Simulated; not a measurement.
## Run report: B₃₂N₃₁O, geometry relaxation (part 4 of 4)

The same run, continued: B₃₂N₃₁O (defect cell, 64 atoms in the cell); DFT PBE+D3(BJ), scalar-relativistic, plane waves, PAW, spin-polarised; cutoff 420 eV, 2×2×2 k-mesh, Gaussian smearing of 0.01 eV, collinear spins. The structure derives from an entry of the Crystallography Open Database.

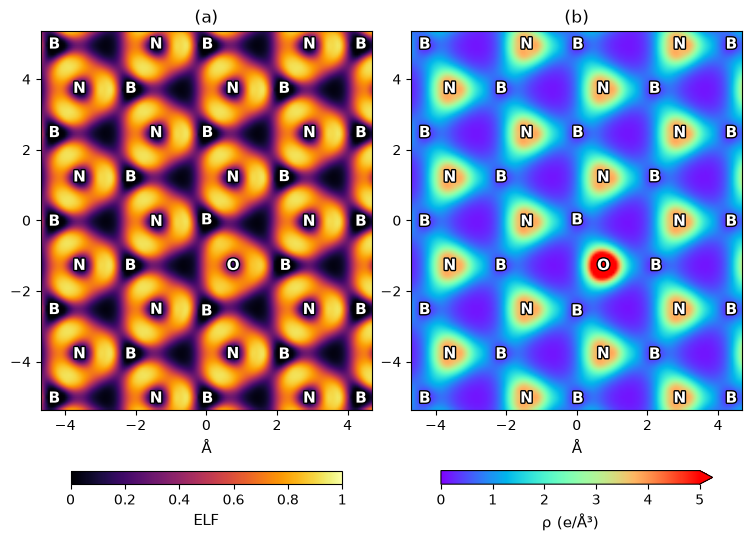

**Figure 1.** (a) electron localisation function; (b) valence charge density (pseudo) on the (011) plane of the calculation cell. Atoms in the plane: B, O and N. Away from the nuclei the density in this plane falls to 0.13 e/Å³ at its lowest. Core electrons are frozen (PAW), so the fields are smoothed inside the atomic spheres.

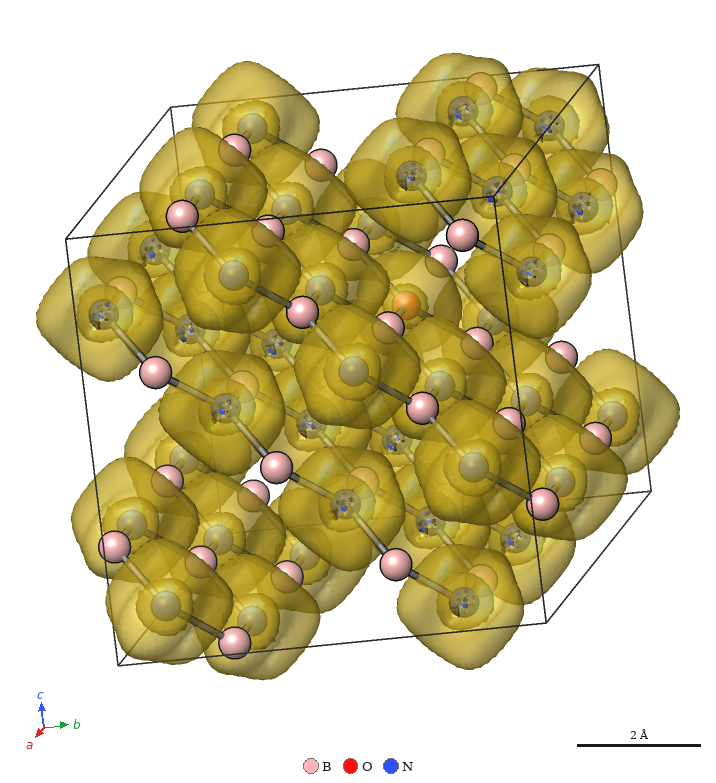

**Figure 2.** Isosurface of the ELF at 0.7 (yellow), seen slightly off an axis. Core shells and regions of very low density are left out. Sticks mark near contacts. The outline is the calculation cell. Along the contacts the grid gives the following. B–N (1.41 Å): the ELF peaks at about 0.90 between the atoms, which marks a polar covalent bond. B–O (1.48 Å): the ELF peaks at about 0.90 between the atoms, which marks a polar covalent bond.

Key numbers:

| quantity | value |
| --- | --- |
| outcome | converged |
| electrons treated | 257 |
| free energy | −17545.8006 eV |
| Fermi energy | 8.545 eV |
| gap on the k-point mesh | none (metallic) |
| net moment of the cell | 0.25 μB |
| integrated absolute moment | 0.32 μB |
| final volume | 575.75 Å³ |
| largest force (length of the vector) at the end | 0.011 eV/Å |
| hardware | 4 threads of Oxide Virtual Turin-like (Zen 5), 32 GiB of memory available, shared host |
| wall time | 10 min (CPU time 37 min) |
| peak memory | 3.3 GiB |

Notes:

The electronic state found may not be the lowest one. Notes on the run: a screening estimate came out negative during mixing; some starting moments were not kept.
